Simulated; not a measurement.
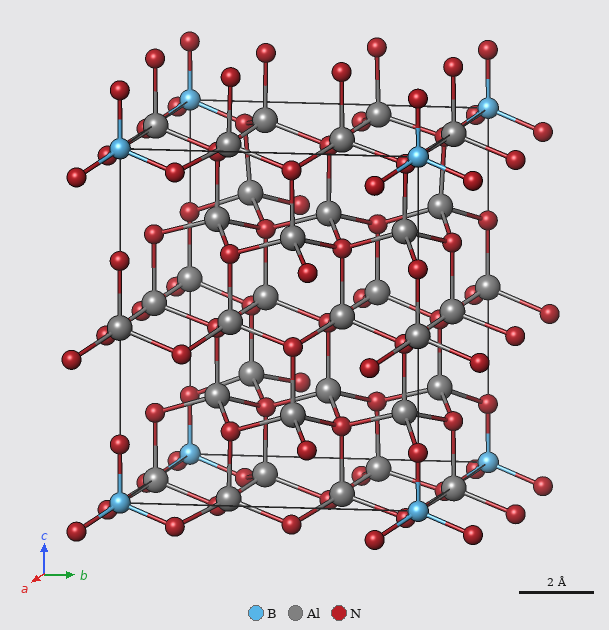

Ball-and-stick representation of a periodic structure, projected slightly off an axis. Lines trace the edges of the cell (the run's own, in a reduced setting). Some atoms of the next cells are drawn as well.

The composition is Al23BN24.

Describe the environment of the B atoms.

Each B has four N in a tetrahedral arrangement at about 1.6 to 1.7 Å.

What is the coordination of Al?

Four N in a distorted tetrahedral arrangement at about 1.9 to 2.0 Å.

How far does the bonding extend?

The bonds build a three-dimensional framework.

The cell started as a structure as deposited in the Crystallography Open Database, repeated into a supercell with a point defect put in. The atoms were relaxed in a fixed cell with the program, DFT, PBE, plane-wave PAW, scalar-relativistic, frozen cores.

Timing: the run behind this (48 atoms in its input) took 2.5 min on 4 threads of Intel Xeon Platinum 8259CL (Skylake/Cascade Lake), with a peak memory of 2.5 GiB. The host was shared with other jobs. The program was a development build.
